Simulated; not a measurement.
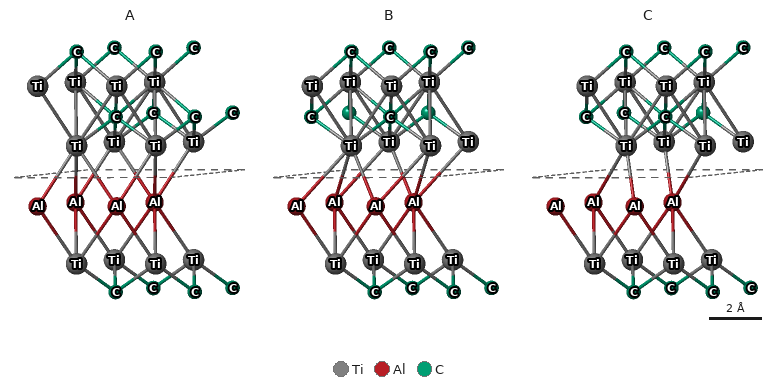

A scan of crystalline Ti$_{5}$Al$_{2}$C$_{3}$ (R-3m) along one coordinate. The picture is a ball-and-stick view of the layers on both sides of the dashed plane, seen from the side, nearly along that plane.

All numbers below come from DFT PBEsol, scalar-relativistic, plane waves, PAW. Set-up: plane-wave cutoff 420 eV; k-point mesh 15 × 15 × 3; occupations gaussian; smearing width 0.15 eV; no spin polarisation. Energies (free energies at the smearing named) are counted from the relaxed crystal.

### Which coordinate changes from frame to frame?

The crystal above a cut along the (0 0 1) plane of the conventional cell (between a plane of Al below and one of Ti above, 2.29 Å apart) is slid rigidly by fractions of an in-plane lattice vector 3.05 Å long (a generalised stacking fault). In the frames the slip is 0.00 (A), 0.20 (B), 0.40 (C). One cut stands in each cell, which starts 16.1 Å high; nothing is relaxed, and the dashed outline marks the cut. Their energies are 0 mJ/m², 517 mJ/m², 1508 mJ/m².

Run times: 4 of the runs behind this (PBEsol single point; inputs of 10 atoms) needed 37 s to 1.7 min of wall time each, on 2 threads of Arm Neoverse V2. Launch command: `dft run input.yaml --threads 2 --pin off --max-ram 5120MiB --backend cpu --events-out ev --progress --plain --runs-dir out`. The hosts were shared, and the program was a development build.
